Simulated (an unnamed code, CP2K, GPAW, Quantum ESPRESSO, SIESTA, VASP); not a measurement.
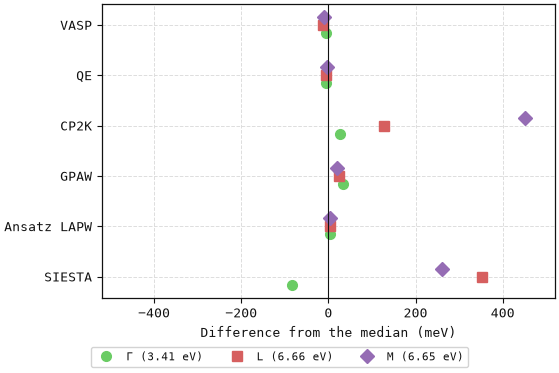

Direct gap at each named k point, for MgO, space group P-6m2, 2 atoms in the cell; a = 2.938 Å, c = 2.680 Å (hexagonal axes). Six programs ran PBE (no spin polarisation, no spin-orbit coupling) on the same cell and 10×10×10 k mesh. The plot shows each result less the median of the plane-wave and all-electron runs, which the legend gives. The smallest gap over all k points computed is less than these values: 3.01 eV in VASP, from the valence top at a point off the named ones to the conduction bottom at Γ.

Q: How well do the programs agree?

A: The plane-wave and all-electron programs (VASP, unnamed-code LAPW, GPAW and Quantum ESPRESSO) agree within 41 meV at these points; their potentials differ as well, also in the shells treated as valence. SIESTA departs by up to +351 meV (at L) and CP2K departs by up to +452 meV (at M).

```csv
program,kind,valence electrons,Γ (eV),L (eV),M (eV)
SIESTA,local basis,16,3.322,7.011,6.913
unnamed-code LAPW,all-electron,–,3.410,6.664,6.656
GPAW,plane waves,16,3.440,6.683,6.672
CP2K,local basis,16,3.432,6.786,7.104
Quantum ESPRESSO,plane waves,8,3.401,6.655,6.648
VASP,plane waves,8,3.400,6.646,6.642
```

Settings. PseudoDojo 0.4 standard (PBE files), DZP (energy shift 0.002 Ry) basis, Fermi-Dirac smearing of 0.05 eV (SIESTA). all-electron LAPW, Fermi-Dirac smearing of 0.05 eV (unnamed code). GPAW PAW data sets (gpaw-data 1.2.1), 800 eV cutoff, Gaussian smearing of 0.1 eV (GPAW 26.7.0). POTENTIAL_UZH Mg GTH-PBE-q10, O GTH-PBE-q6; TZVP-MOLOPT-PBE-GTH basis, Fermi-Dirac smearing of 0.05 eV (CP2K). SSSP 1.3 efficiency PBE, 748 eV cutoff, Fermi-Dirac smearing of 0.05 eV (Quantum ESPRESSO). VASP PAW PBE potentials, release 64 (Mg, O), 520 eV cutoff, Fermi-Dirac smearing of 0.05 eV (VASP).

LDA, GGA and most meta-GGA functionals understate gaps. The usual form of MgO is rocksalt. SIESTA and CP2K: the basis of atomic orbitals isn't converged, which shifts gaps and empty levels.

The runs:

- VASP: on 1 core of an Intel Xeon Platinum 8488C (Sapphire Rapids), started by `mpirun -np 1 vasp_std > vasp.out`.
- unnamed code: 3.5 s of wall time on 1 thread of an AMD EPYC 9R45 (Zen 5), started by `dft run input.yaml --threads 1 --pin off --max-ram 3072MiB --backend cpu --events-out ev --progress --plain --runs-dir out`.
- GPAW: on 1 thread of an Arm Neoverse V1, started by `OMP_NUM_THREADS=1 python run.py`.
- Quantum ESPRESSO: on 1 thread of an AMD EPYC 9R14 (Zen 4), started by `OMP_NUM_THREADS=1 pw.x -in pw.in > pw.out`.
- SIESTA: on 1 thread of an Arm Neoverse V1, started by `siesta < MgO.fdf > MgO.out 2>&1`.
- CP2K: on 1 thread of an Arm Neoverse V1, started by `OMP_NUM_THREADS=1 cp2k.psmp -i mgo_eos.inp -o mgo_eos.out`.

Each time is that of a single run on a shared host, so it is rough. A run may also have computed things that aren't shown. The unnamed code was a development build. The version of Quantum ESPRESSO was 7.5.
